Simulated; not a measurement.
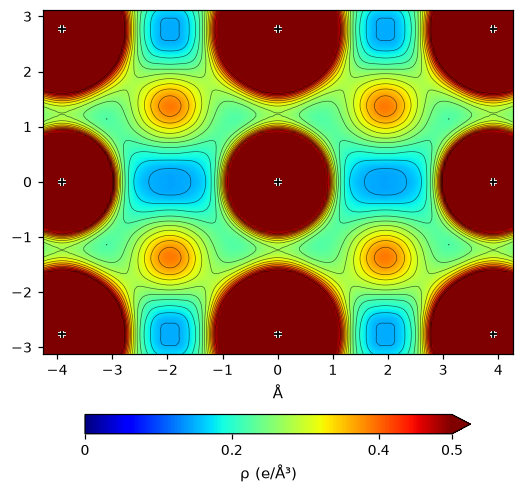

The valence electron density on a plane through atoms (crosses mark nuclei in the plane).

These are results of an electronic-structure code, DFT PBEsol, scalar-relativistic, plane waves, PAW, not measurements.

Candidates:
A. MnPt$_{3}$, a = 3.91 Å, b = 3.91 Å, c = 3.91 Å, α = 90.00°, β = 90.00°, γ = 90.00°. Space group Pm-3m; changed on purpose from its base cell (volume × 1.03); computed pressure about −7 GPa in this cell; spin-polarised.
B. Ni$_{3}$Ge, a = 3.52 Å, b = 3.52 Å, c = 3.52 Å, α = 90.00°, β = 90.00°, γ = 90.00°. Space group Pm-3m; a cell that goes back to a database of computed crystals (as listed there, or changed since), not necessarily the ambient phase; computed without spin polarisation.
C. SiNi, a = 4.47 Å, b = 4.47 Å, c = 4.47 Å, α = 90.00°, β = 90.00°, γ = 90.00°. Space group P2₁3; computed without spin polarisation.

> Which system is this?

Candidate A: MnPt$_{3}$ on the (110) plane of the conventional cell, which holds Mn and Pt. Mn–Pt (2.77 Å): ρ at the midpoint is about 0.3 e/Å³.

Wall-clock times: PBEsol cell relaxation (2 runs, 4 to 8 atoms), 21 to 59 s each on 1 to 2 threads; PBEsol single point (4 atoms), 44 s on one thread. They ran on various Arm Neoverse and Intel Xeon processors. The times give a sense of scale, and aren't a controlled comparison. The hosts were shared with other jobs. The program was a development build.
